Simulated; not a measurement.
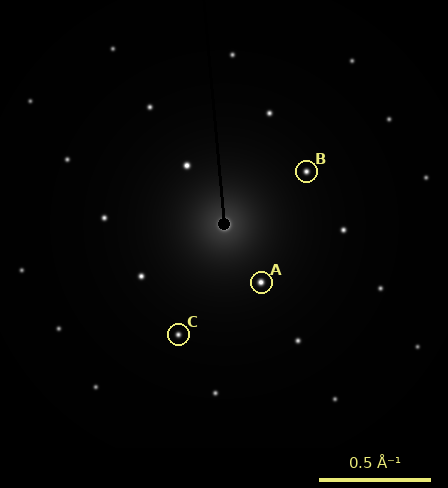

Kinematic zone-axis pattern, calculated for 300 keV electrons with B = 0.5 Å². The zone axis points towards the electron source and the pattern is seen from the source side.

The sample is SnTe, space group Fm-3m (No. 225), a = 6.411 Å. Structure: the geometry relaxed with the program, DFT, PAW plane waves, pbe.

Spot A is indexed 0 0 -2 and spot B -2 2 0.

What are the indices of the remaining marked spot?

C = A − B = 2 -2 -2 (d = 1.851 Å).

Find the zone axis.

The cross product of A and B is parallel to [110]; every spot obeys hu + kv + lw = 0.

What are the spacings of A and B and the angle between them?

d(A) = 3.205 Å, d(B) = 2.267 Å, and the angle is 90.0°.

Timing: the run behind this (2 atoms in its input) needed 20 s of wall time on 2 threads of Arm Neoverse N1, with a peak memory of 0.41 GiB. The host was shared, and the program was a development build.
